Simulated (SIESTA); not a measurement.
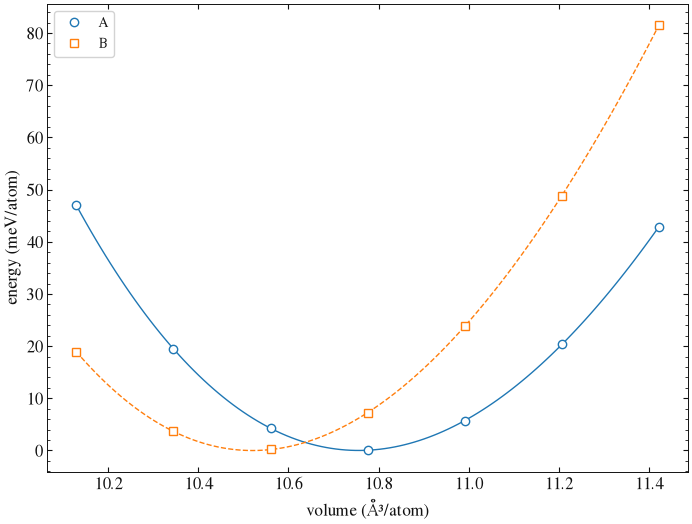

The figure compares two calculations of the energy against volume, each curve from its own zero. The first is for TaN, space group P-6m2 (No. 187).

The cell holds 2 atoms.

Computed with SIESTA 5.4.2: DFT in numerical atomic orbitals with pseudopotentials, no spin polarisation; energies at scaled volumes of the given cell, shape and fractions fixed, counted from the fit's minimum, third-order Birch-Murnaghan fit. Level: PBEsol.

| setting | value |
| --- | --- |
| k mesh | 10×10×9 |
| occupations | Fermi–Dirac |
| smearing width | 0.05 eV |
| potentials | PseudoDojo 0.4 standard, converted to PSML, two zetas on semicore shells |
| program settings | basis DZP, mesh cutoff 800 Ry |

In the second, the level changes from PBEsol to LDA.

Q: Which of A and B is the second calculation, and what did the change do?

A: B. The equilibrium volume falls from 10.76 to 10.52 Å³/atom (−2.2 %) and the bulk modulus rises from 370 to 391 GPa (+5.7 %).

For both, limits of the calculation: mulliken charges of long orbitals; short basis over semicore shells; the atomic fractions, and in a volume scan the shape, are frozen while scaling, which makes layered, chain and framework solids too stiff.

V0 and the bulk modulus come from third-order Birch–Murnaghan fits.

Wall-clock times with 2 atoms in the input: PBEsol single point (7 runs), 48 to 57 s each; LDA single point (7 runs), 49 to 58 s each; PBEsol equation of state, 6 min; LDA equation of state, 6.1 min. They ran on one thread of Arm Neoverse V2. Each time covers all that its run computed. The hosts were shared with other jobs.
